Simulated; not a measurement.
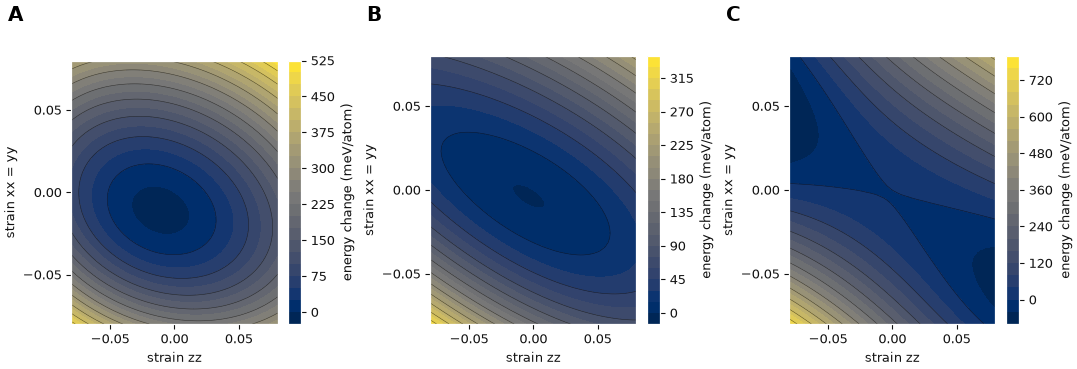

Each panel shows the map of the energy change over strain zz and strain xx = yy for one of these solids: HfO₂, Fm-3m (No. 225), 11.2 Å³/atom; Ta, Fm-3m (No. 225), 18.8 Å³/atom; ZnS, F-43m (No. 216), 19.8 Å³/atom.

Calculation: biaxial strain in the xy plane and strain along z of a crystal, fractional coordinates fixed, by plane-wave density functional theory with PAW datasets, free energies less that of the undisturbed cell, pressure positive in compression. Level: r2SCAN, no spin polarisation.

Question: Which panel belongs to which solid?

Answer: A is HfO₂ (energy change from 0 meV/atom to 516 meV/atom); B is ZnS (energy change from 0 meV/atom to 331 meV/atom); C is Ta (energy change from −77 meV/atom to 764 meV/atom).

For HfO₂, limits of the calculation: reference crystal is not relaxed.

For Ta, limits of the calculation: reference crystal is not relaxed.

For ZnS, limits of the calculation: reference crystal is not relaxed.

Time and hardware: 75 of the runs behind this (r2SCAN single point) took 4 to 47 s of wall time each (median 14 s), on one thread of Arm Neoverse V1 or Intel Xeon at 2.5 GHz (Skylake/Cascade Lake). The hosts were shared, so the times are rough. The program was a development build.
